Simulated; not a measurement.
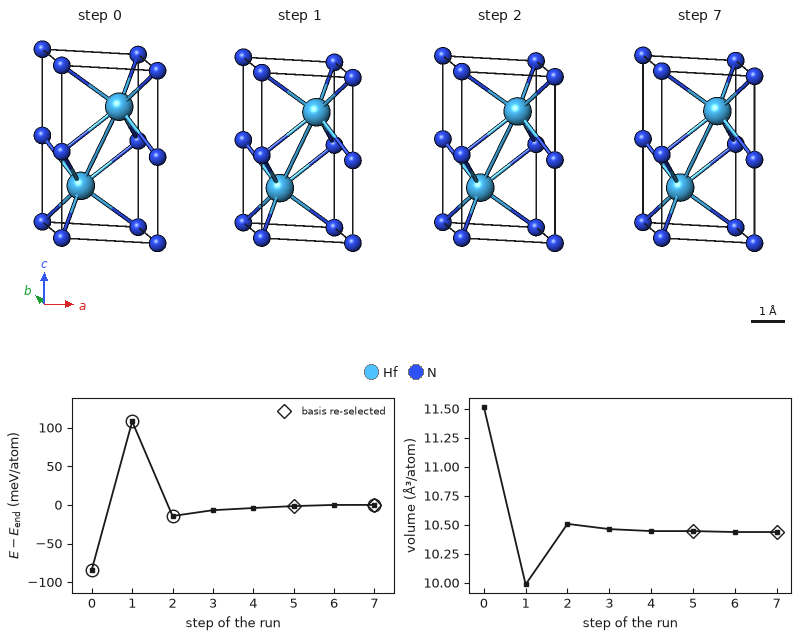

Frames of a relaxation of crystalline HfN (set up in P6_3/mmc), marked on the history of the run. The picture is a ball-and-stick view of the cell of the calculation, seen slightly off an axis.

The run lets cell and atoms move.

The calculation used an electronic-structure code, Kohn-Sham DFT of a periodic cell, PBEsol, built-in PAW.

Input file:
```yaml
crystal:
  lattice:
    - [3.1339080219, 0.0, 0.0]
    - [-1.566954011, 2.7140439601, 0.0]
    - [0.0, 0.0, 5.41676772]
  atoms:
    - { symbol: Hf, position: [0.3333333333, 0.6666666667, 0.25] }
    - { symbol: Hf, position: [0.6666666667, 0.3333333333, 0.75] }
    - { symbol: "N", position: [0.0, 0.0, 0.5] }
    - { symbol: "N", position: [0.0, 0.0, 0.0] }
hamiltonian:
  xc: pbesol
  pseudopotentials: { kind: paw }
kpoints:
  mp_grid: { grid: [10, 10, 5] }
scf:
  occupations: { method: fermi_dirac, width: 0.05 }
output:
  forces: true
  stress: true
  eigenvalues: true
relax:
  f_tol: 0.01
  max_steps: 40
  cell: { stress_tol: 0.05, p_target: 30.0 }
```

Command:
```bash
dft run input.yaml --threads 2 --pin off --max-ram 5632MiB --backend cpu --events-out ev --progress --plain --runs-dir out
```

Question: What happens along the run?

Answer: The atoms keep their places relative to the cell (all moves are under 0.005 Å). The volume changes by −9.4 %, with a = b 3.134 → 3.034 Å (−3.2 %), c 5.417 → 5.238 Å (−3.3 %). Near-neighbour distances that change, for instance: Hf–Hf 3.257 → 3.151 Å, Hf–Hf 3.134 → 3.034 Å, Hf–N 2.260 → 2.187 Å. The space group stays P6_3/mmc (No. 194). Over 5 accepted moves (7 points after the start) the energy rises by 83.8 meV per atom. With the target pressure of 30 GPa, the enthalpy E + pV changes by −119 meV per atom. All forces vanish by symmetry, so only the cell relaxes. Pressure: −2.48 GPa at the start and 30.00 GPa at the end. At 2 points the geometry stayed and the basis and grid were re-selected for the new cell (energy shift of 2.5 meV per atom at most each time). Energy changes below include the shifts from bases selected anew. From step 0 to 1: volume −13.3 %, energy +192 meV per atom. From step 1 to 2: volume +5.2 %, energy −122 meV per atom. From step 2 to 7: volume −0.7 %, energy +14.4 meV per atom.

```tsv
step	E − E(0), meV/atom	pressure, GPa	volume, Å³/atom	note
0	0.00	-2.48	11.518	
1	191.88	49.49	9.986	
2	69.44	27.69	10.508	
3	76.96	29.30	10.463	
4	79.78	29.98	10.446	
5	82.28	29.68	10.446	same geometry, new basis
6	83.77	30.00	10.438	
7	83.81	30.00	10.438	same geometry, new basis
```

The PBEsol cell relaxation behind this (4 atoms in its input) needed 19 s of wall time on 2 threads of Arm Neoverse V1, with a peak memory of 0.38 GiB. The host was shared, and the program was a development build.
